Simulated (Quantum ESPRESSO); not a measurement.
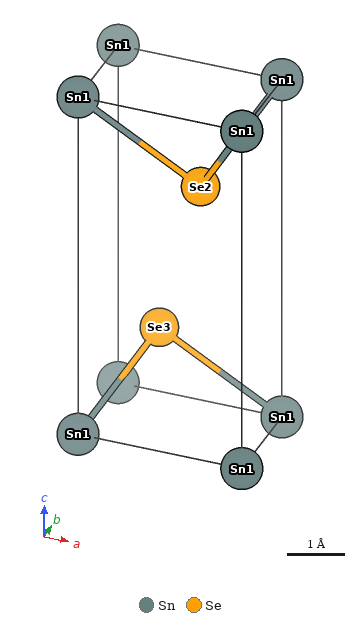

Figure 1. The structure (ball-and-stick view of the cell of the calculation, seen slightly off an axis; atoms are numbered from 1 in the order of the input). An atom can appear more than once, as a periodic image.

# Electronic-structure run, with input and output: SnSe$_{2}$ (part 1 of 2)

- system: SnSe$_{2}$ (P-3m1, 3 atoms in the cell)
- method: Kohn-Sham DFT of a periodic cell, PBEsol, GBRV 1.5 PBEsol, no spin polarisation (Quantum ESPRESSO 7.5)

The structure derives from an entry of the Crystallography Open Database.

### What the program printed
```
This program is part of the open-source Quantum ESPRESSO suite
     for quantum simulation of materials; please cite
         "P. Giannozzi et al., J. Phys.:Condens. Matter 21 395502 (2009);
         "P. Giannozzi et al., J. Phys.:Condens. Matter 29 465901 (2017);
         "P. Giannozzi et al., J. Chem. Phys. 152 154105 (2020);
          URL
     in publications or presentations arising from this work. More details at

     Message from routine setup:
     using ibrav=0 with symmetry is DISCOURAGED, use correct ibrav instead

     K-points division:     npool     =       2
     Subspace diagonalization in iterative solution of the eigenvalue problem:
     a serial algorithm will be used

     G-vector sticks info
     --------------------
     sticks:   dense  smooth     PW     G-vecs:    dense   smooth      PW
     Sum        1945     967    283               111651    39475    6015

     Using Slab Decomposition

     bravais-lattice index     =            0
     lattice parameter (alat)  =       8.0000  a.u.
     unit-cell volume          =     520.8234 (a.u.)^3
     number of atoms/cell      =            3
     number of atomic types    =            2
     number of electrons       =        26.00
     number of Kohn-Sham states=           20
     kinetic-energy cutoff     =      68.0000  Ry
     charge density cutoff     =     544.0000  Ry
     scf convergence threshold =      6.0E-10
     mixing beta               =       0.5000
     number of iterations used =            8  plain     mixing
     Exchange-correlation= SLA  PW   PSX  PSC
                           (   1   4  10   8   0   0   0)

     celldm(1)=   8.000000  celldm(2)=   0.000000  celldm(3)=   0.000000
     celldm(4)=   0.000000  celldm(5)=   0.000000  celldm(6)=   0.000000

     crystal axes: (cart. coord. in units of alat)
               a(1) = (   0.900218   0.000000   0.000000 )
               a(2) = (  -0.450109   0.779612   0.000000 )
               a(3) = (   0.000000   0.000000   1.449420 )

     reciprocal axes: (cart. coord. in units 2 pi/alat)
               b(1) = (  1.110842  0.641345 -0.000000 )
               b(2) = (  0.000000  1.282689  0.000000 )
               b(3) = (  0.000000 -0.000000  0.689931 )

     PseudoPot. # 1 for Sn read from file:
     sn_pbesol_v1.4.uspp.F.UPF
     Pseudo is Ultrasoft + core correction, Zval = 14.0
     Generated by new atomic code, or converted to UPF format
     Using radial grid of  891 points,  6 beta functions with:
                l(1) =   0
                l(2) =   0
                l(3) =   1
                l(4) =   1
                l(5) =   2
                l(6) =   2
     Q(r) pseudized with  8 coefficients,  rinner =    1.350   1.350   1.350
                                                       1.350   1.350

     PseudoPot. # 2 for Se read from file:
     se_pbesol_v1.uspp.F.UPF
     Pseudo is Ultrasoft + core correction, Zval =  6.0
     Generated by new atomic code, or converted to UPF format
     Using radial grid of  877 points,  6 beta functions with:
                l(1) =   0
                l(2) =   0
                l(3) =   1
                l(4) =   1
                l(5) =   2
                l(6) =   2
     Q(r) pseudized with  8 coefficients,  rinner =    1.300   1.300   1.300
                                                       1.300   1.300

     atomic species   valence    mass     pseudopotential
     Sn               14.00   118.71000     Sn( 1.00)
     Se                6.00    78.97100     Se( 1.00)

     12 Sym. Ops., with inversion, found

   Cartesian axes

     site n.     atom                  positions (alat units)
         1        Sn     tau(   1) = (   0.0000000   0.0000000   0.0000000  )
         2        Se     tau(   2) = (   0.4501091   0.2598706   1.0885144  )
         3        Se     tau(   3) = (  -0.0000000   0.5197413   0.3609056  )

     number of k points=    40  Fermi-Dirac smearing, width (Ry)=  0.0037
                       cart. coord. in units 2pi/alat
        k(    1) = (   0.0000000   0.0000000   0.0000000), wk =   0.0062500
        k(    2) = (   0.0000000   0.0000000   0.1379862), wk =   0.0125000
        k(    3) = (   0.0000000   0.0000000   0.2759725), wk =   0.0125000
        k(    4) = (   0.0000000   0.1603362   0.0000000), wk =   0.0375000
        k(    5) = (   0.0000000   0.1603362   0.1379862), wk =   0.0375000
        k(    6) = (   0.0000000   0.1603362   0.2759725), wk =   0.0375000
        k(    7) = (   0.0000000   0.3206724   0.0000000), wk =   0.0375000
        k(    8) = (   0.0000000   0.3206724   0.1379862), wk =   0.0375000
        k(    9) = (   0.0000000   0.3206724   0.2759725), wk =   0.0375000
        k(   10) = (   0.0000000   0.4810086   0.0000000), wk =   0.0375000
        k(   11) = (   0.0000000   0.4810086   0.1379862), wk =   0.0375000
        k(   12) = (   0.0000000   0.4810086   0.2759725), wk =   0.0375000
        k(   13) = (   0.0000000  -0.6413447   0.0000000), wk =   0.0187500
        k(   14) = (   0.0000000  -0.6413447   0.1379862), wk =   0.0375000
        k(   15) = (   0.0000000  -0.6413447   0.2759725), wk =   0.0375000
        k(   16) = (   0.1388552   0.2405043   0.0000000), wk =   0.0375000
        k(   17) = (   0.1388552   0.2405043   0.1379862), wk =   0.0750000
        k(   18) = (   0.1388552   0.2405043   0.2759725), wk =   0.0750000
        k(   19) = (   0.1388552   0.4008405   0.0000000), wk =   0.0750000
        k(   20) = (   0.1388552   0.4008405   0.1379862), wk =   0.0750000
        k(   21) = (   0.1388552   0.4008405   0.2759725), wk =   0.0750000
        k(   22) = (   0.1388552   0.5611767   0.0000000), wk =   0.0750000
        k(   23) = (   0.1388552   0.5611767   0.1379862), wk =   0.0750000
        k(   24) = (   0.1388552   0.5611767   0.2759725), wk =   0.0750000
        k(   25) = (   0.2777104   0.4810086   0.0000000), wk =   0.0375000
        k(   26) = (   0.2777104   0.4810086   0.1379862), wk =   0.0750000
        k(   27) = (   0.2777104   0.4810086   0.2759725), wk =   0.0750000
        k(   28) = (   0.2777104   0.6413447   0.0000000), wk =   0.0375000
        k(   29) = (   0.2777104   0.6413447   0.1379862), wk =   0.0750000
        k(   30) = (   0.2777104   0.6413447   0.2759725), wk =   0.0750000
        k(   31) = (   0.0000000   0.1603362  -0.1379862), wk =   0.0375000
        k(   32) = (   0.0000000   0.1603362  -0.2759725), wk =   0.0375000
        k(   33) = (   0.0000000   0.3206724  -0.1379862), wk =   0.0375000
        k(   34) = (   0.0000000   0.3206724  -0.2759725), wk =   0.0375000
        k(   35) = (   0.0000000   0.4810086  -0.1379862), wk =   0.0375000
        k(   36) = (   0.0000000   0.4810086  -0.2759725), wk =   0.0375000
        k(   37) = (  -0.1388552   0.4008405  -0.1379862), wk =   0.0750000
        k(   38) = (  -0.1388552   0.4008405  -0.2759725), wk =   0.0750000
        k(   39) = (  -0.1388552   0.5611767  -0.1379862), wk =   0.0750000
        k(   40) = (  -0.1388552   0.5611767  -0.2759725), wk =   0.0750000

     Dense  grid:   111651 G-vectors     FFT dimensions: (  54,  54,  90)

     Smooth grid:    39475 G-vectors     FFT dimensions: (  40,  40,  64)

     Initial potential from superposition of free atoms

     starting charge      24.9998, renormalised to      26.0000
     Starting wfcs are   17 randomized atomic wfcs +    3 random wfcs

     Self-consistent Calculation

     iteration #  1     ecut=    68.00 Ry     beta= 0.50
     Davidson diagonalization with overlap
     ethr =  1.00E-02,  avg # of iterations =  7.5

     total energy              =    -245.47335545 Ry
     estimated scf accuracy    <       0.48094459 Ry

     iteration #  2     ecut=    68.00 Ry     beta= 0.50
     Davidson diagonalization with overlap
     ethr =  1.85E-03,  avg # of iterations =  2.1

     total energy              =    -245.58218326 Ry
     estimated scf accuracy    <       0.07203692 Ry

     iteration #  3     ecut=    68.00 Ry     beta= 0.50
     Davidson diagonalization with overlap
     ethr =  2.77E-04,  avg # of iterations =  2.5

     total energy              =    -245.59858380 Ry
     estimated scf accuracy    <       0.01027419 Ry

     iteration #  4     ecut=    68.00 Ry     beta= 0.50
     Davidson diagonalization with overlap
     ethr =  3.95E-05,  avg # of iterations =  5.2

     total energy              =    -245.60013120 Ry
     estimated scf accuracy    <       0.00089353 Ry

     iteration #  5     ecut=    68.00 Ry     beta= 0.50
     Davidson diagonalization with overlap
     c_bands:  1 eigenvalues not converged
     ethr =  3.44E-06,  avg # of iterations =  5.5

     total energy              =    -245.60022275 Ry
     estimated scf accuracy    <       0.00002033 Ry

     iteration #  6     ecut=    68.00 Ry     beta= 0.50
     Davidson diagonalization with overlap
     ethr =  7.82E-08,  avg # of iterations =  7.8

     total energy              =    -245.60026402 Ry
     estimated scf accuracy    <       0.00000104 Ry

     iteration #  7     ecut=    68.00 Ry     beta= 0.50
     Davidson diagonalization with overlap
     ethr =  4.00E-09,  avg # of iterations =  6.8

     total energy              =    -245.60026504 Ry
     estimated scf accuracy    <       0.00000021 Ry

     iteration #  8     ecut=    68.00 Ry     beta= 0.50
     Davidson diagonalization with overlap
     ethr =  8.25E-10,  avg # of iterations =  3.9

     total energy              =    -245.60026514 Ry
     estimated scf accuracy    <          4.9E-09 Ry

     iteration #  9     ecut=    68.00 Ry     beta= 0.50
     Davidson diagonalization with overlap
     ethr =  1.90E-11,  avg # of iterations =  7.5

     total energy              =    -245.60026515 Ry
     estimated scf accuracy    <          8.4E-10 Ry

     iteration # 10     ecut=    68.00 Ry     beta= 0.50
     Davidson diagonalization with overlap
     ethr =  3.21E-12,  avg # of iterations =  4.0

     End of self-consistent calculation

          k = 0.0000 0.0000 0.0000 (  4939 PWs)   bands (ev):

   -14.6872 -14.6872 -14.6470 -14.6318 -14.6318  -7.5108  -5.7188   0.4092
     5.8226   5.8226   6.1323   6.1323   6.5259   7.5151   9.3653  11.1078
    11.1078  14.5578  15.4229  15.4229

          k = 0.0000 0.0000 0.1380 (  4927 PWs)   bands (ev):

   -14.6872 -14.6872 -14.6469 -14.6318 -14.6318  -7.4582  -5.8323   0.6838
     5.6304   5.7843   5.7843   6.1925   6.1925   8.2053   9.3718  11.0094
    11.0094  14.7974  15.1844  15.1844

          k = 0.0000 0.0000 0.2760 (  4962 PWs)   bands (ev):

   -14.6872 -14.6872 -14.6469 -14.6318 -14.6318  -7.3584  -6.0252   1.2240
     4.6200   5.7393   5.7393   6.2738   6.2738   8.8160   9.3480  10.8582
    10.8582  14.6516  14.8963  14.8963

          k = 0.0000 0.1603 0.0000 (  4943 PWs)   bands (ev):

   -14.6953 -14.6819 -14.6427 -14.6350 -14.6305  -7.3536  -5.6168   0.4338
     4.3673   5.2411   5.3659   6.3856   6.5323   8.5819  10.0666  10.8930
    11.4147  14.1152  14.9069  15.5982

          k = 0.0000 0.1603 0.1380 (  4946 PWs)   bands (ev):

   -14.6953 -14.6819 -14.6426 -14.6350 -14.6305  -7.3016  -5.7250   0.6492
     4.4662   5.3208   5.3349   5.9526   6.2648   8.6690  10.2251  11.0489
    11.5070  14.0526  14.6434  15.2616

          k = 0.0000 0.1603 0.2760 (  4965 PWs)   bands (ev):

   -14.6953 -14.6819 -14.6426 -14.6350 -14.6305  -7.2031  -5.9101   1.0682
     4.6412   4.7632   5.3547   5.6325   6.2348   8.7978  10.2602  11.3828
    11.3872  13.6499  14.7815  15.1701

          k = 0.0000 0.3207 0.0000 (  4932 PWs)   bands (ev):

   -14.7168 -14.6722 -14.6453 -14.6274 -14.6241  -6.9055  -5.3777   0.2808
     2.8791   4.1484   4.5150   6.3102   6.3940   8.4699  10.3807  11.8893
    12.1678  13.0454  14.6268  16.0331

          k = 0.0000 0.3207 0.1380 (  4949 PWs)   bands (ev):

   -14.7169 -14.6722 -14.6453 -14.6274 -14.6241  -6.8560  -5.4661   0.2886
     3.2372   4.1735   4.5884   5.8154   6.2388   8.0868  10.7653  12.1587
    12.7977  13.2491  14.5371  15.1723

          k = 0.0000 0.3207 0.2760 (  4955 PWs)   bands (ev):

   -14.7169 -14.6722 -14.6454 -14.6274 -14.6241  -6.7630  -5.6235   0.4387
     3.2590   4.6050   4.6672   5.1375   6.0975   8.0323  11.0219  12.2559
    12.5594  13.3057  14.7777  15.3457

          k = 0.0000 0.4810 0.0000 (  4932 PWs)   bands (ev):

   -14.7396 -14.6676 -14.6524 -14.6142 -14.6124  -6.2708  -5.2131  -0.3669
     2.2390   3.5327   4.0021   5.7362   6.2770   7.8155  10.3530  11.9888
    12.0755  13.4177  15.7784  16.4899

          k = 0.0000 0.4810 0.1380 (  4919 PWs)   bands (ev):

   -14.7396 -14.6676 -14.6524 -14.6142 -14.6124  -6.2300  -5.2621  -0.4670
     2.3395   3.8360   4.0645   5.5642   6.1225   7.4594  10.5686  12.3113
    12.5077  13.4608  15.0615  16.2767

          k = 0.0000 0.4810 0.2760 (  4936 PWs)   bands (ev):

   -14.7398 -14.6677 -14.6525 -14.6141 -14.6124  -6.1527  -5.3610  -0.4702
     2.0956   4.1560   4.4857   5.4013   5.9242   7.3693  10.8905  12.0818
    12.6520  12.7004  15.7778  16.6169

          k = 0.0000-0.6413 0.0000 (  4922 PWs)   bands (ev):

   -14.7492 -14.6669 -14.6553 -14.6086 -14.6064  -5.8357  -5.2763  -0.7534
     1.9979   3.5878   3.8201   5.2938   6.2188   7.6172  10.2206  11.8612
    11.9578  13.7528  16.3921  17.1303

          k = 0.0000-0.6413 0.1380 (  4916 PWs)   bands (ev):

   -14.7492 -14.6669 -14.6553 -14.6086 -14.6064  -5.8061  -5.2984  -0.8022
     1.8237   3.8382   3.8725   5.6002   6.0827   7.3476  10.3558  12.1065
    12.2375  12.8206  15.9367  17.5565

          k = 0.0000-0.6413 0.2760 (  4924 PWs)   bands (ev):

   -14.7493 -14.6670 -14.6553 -14.6085 -14.6064  -5.7505  -5.3423  -0.8750
     1.5842   3.9684   4.3781   5.7400   5.8613   7.2618  10.6550  11.4426
    12.3346  12.7397  15.9740  17.5234

          k = 0.1389 0.2405 0.0000 (  4935 PWs)   bands (ev):

   -14.7075 -14.6775 -14.6397 -14.6366 -14.6245  -7.0499  -5.4445   0.3760
     3.4585   3.7608   5.5361   5.6734   6.5239   8.8880  10.9638  10.9675
    11.9579  13.4769  13.9911  16.0395

          k = 0.1389 0.2405 0.1380 (  4938 PWs)   bands (ev):

   -14.7076 -14.6775 -14.6397 -14.6365 -14.6245  -6.9998  -5.5411   0.5039
     3.5227   3.8768   5.2711   5.6731   6.3500   8.8198  10.8586  11.2814
    12.1198  13.2936  14.4304  15.2345

          k = 0.1389 0.2405 0.2760 (  4953 PWs)   bands (ev):
```

Run time: the PBEsol band structure behind this (3 atoms in its input) took 2.5 min (wall time) on 2 MPI ranks of Arm Neoverse V2. The host was shared with other jobs, which can slow a run.
